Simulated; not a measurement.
Ti₄O₃

Input

```
crystal:
  lattice:
    - [-2.0674973744, 2.1058699563, 4.0843295701]
    - [2.1442425382, -2.1058699563, 4.1237093383]
    - [2.0674973744, 2.1058699563, -4.0843295701]
  atoms:
    - { symbol: Ti, position: [0.0, 0.5, 0.5] }
    - { symbol: Ti, position: [0.2598824932, 0.2598824932, 0.0] }
    - { symbol: Ti, position: [0.5, 0.0, 0.5] }
    - { symbol: Ti, position: [0.7401175068, 0.7401175068, 0.0] }
    - { symbol: O, position: [0.75, 0.25, 0.5] }
    - { symbol: O, position: [0.0, 0.0, 0.0] }
    - { symbol: O, position: [0.25, 0.75, 0.5] }
basis:
  ecutwfc: 420
kpoints:
  mp_grid: { grid: [14, 14, 14] }
hamiltonian:
  xc: pbesol
scf:
  occupations: { method: gaussian, width: 0.15 }
output:
  forces: true
  stress: true
  eigenvalues: true
  write_density: true
  write_potential: true
  elf: true
  volumetric_format: npy
```

Command:

```sh
dft run input.yaml --threads 2 --pin off --max-ram 5120MiB --backend cpu --events-out ev --progress --plain --runs-dir out
```

Below, planes, directions and counts refer to the conventional cell (a = 9.16 Å, b = 4.21 Å, c = 4.21 Å, α = 90.00°, β = 116.31°, γ = 90.00°).

Space group C2/m; a structure from a database of computed crystals, not necessarily the ambient phase; changed on purpose from its base cell (strain +0.0187 x Voigt [0, 0, 0, 0, 1, 0], atoms carried along); computed without spin polarisation.

Computed with DFT PBEsol, scalar-relativistic, plane waves, PAW.

Core electrons are frozen (PAW), and the valence fields are smoothed inside the atomic spheres.

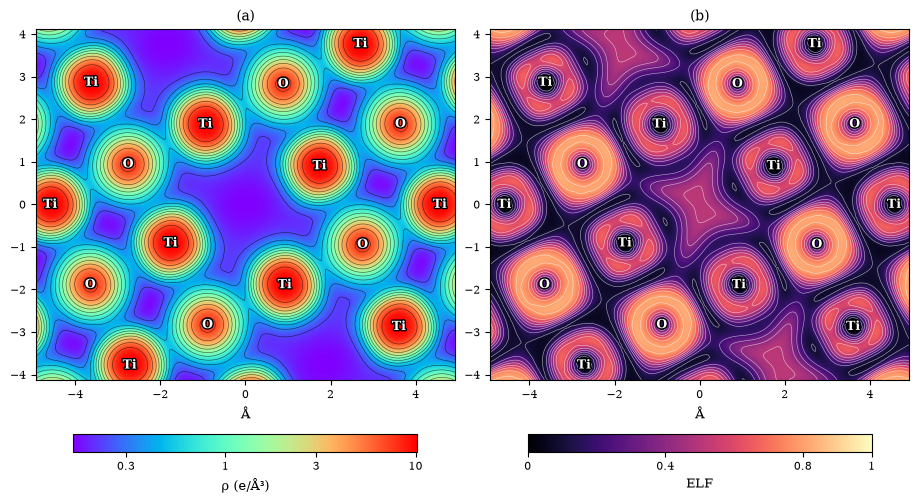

Figure 1. (a) valence electron density; (b) electron localisation function on the (010) plane of the conventional cell.

Interpret the plot.

Answer. The section cuts through Ti and O sites. Ti–O (2.05 Å): the density is about 0.51 e/Å³ at the midpoint; the ELF peaks at about 0.85 in the valence shell of O, 0.6 Å from its nucleus, and is about 0.10 at the midpoint (no localised pair shows between them). Ti–Ti (2.86 Å): the density is about 0.22 e/Å³ at the midpoint; the ELF is about 0.25 at the midpoint; no shared electron pair shows on this line. Ti–O (2.11 Å): ρ is about 0.45 e/Å³ halfway; the ELF peaks at about 0.85 in the valence shell of O, 0.6 Å from its nucleus, and is about 0.10 at the midpoint (no localised pair shows between them). Ti–Ti (2.91 Å): ρ at the midpoint is about 0.21 e/Å³; the ELF is about 0.20 at the midpoint (no shared electron pair shows on this line). Ti–Ti (2.97 Å): the density is about 0.17 e/Å³ at the midpoint; the ELF is about 0.10 at the midpoint: no localised pair shows between them. Between the atoms the lowest density in this plane is 0.16 e/Å³. The features right at Ti lie inside the PAW spheres, where the map follows smoothed inner orbitals and isn't to be read closely.

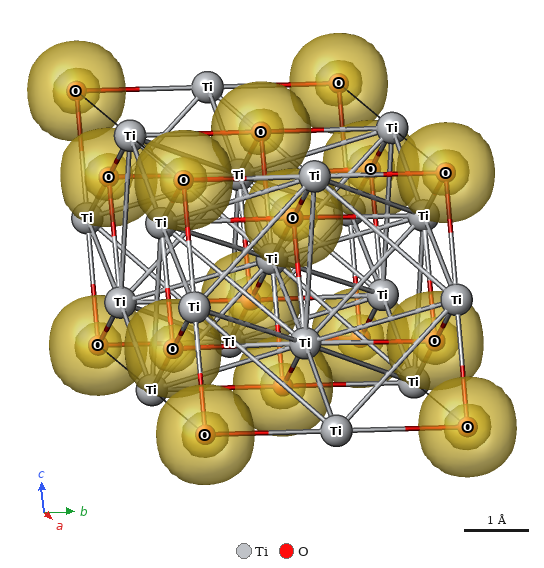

Figure 2. Isosurface of the ELF at 0.7 (yellow), seen slightly off an axis. Core shells and regions of very low density are left out. Sticks mark near contacts.

Identify the bonds, lone pairs and shells in this picture.

Answer. The surface consists of six regions wrapped around O (the valence shell of each), counted in one cell of 14 atoms. Any copies at cell faces, edges or corners count once.

Does the calculation make it a metal, or give it a gap?

Answer. It has no gap at the Fermi level in this calculation; for some compounds with open d or f shells that is a failure of the functional, or of the magnetic order tried, and not a property.

Time and hardware: the PBEsol single point behind this (7 atoms in its input) took 42 s (wall time) on 2 threads of Intel Xeon 6975P-C (Granite Rapids), with a peak memory of 1.6 GiB. The host was shared, so the time is rough. The program was a development build.
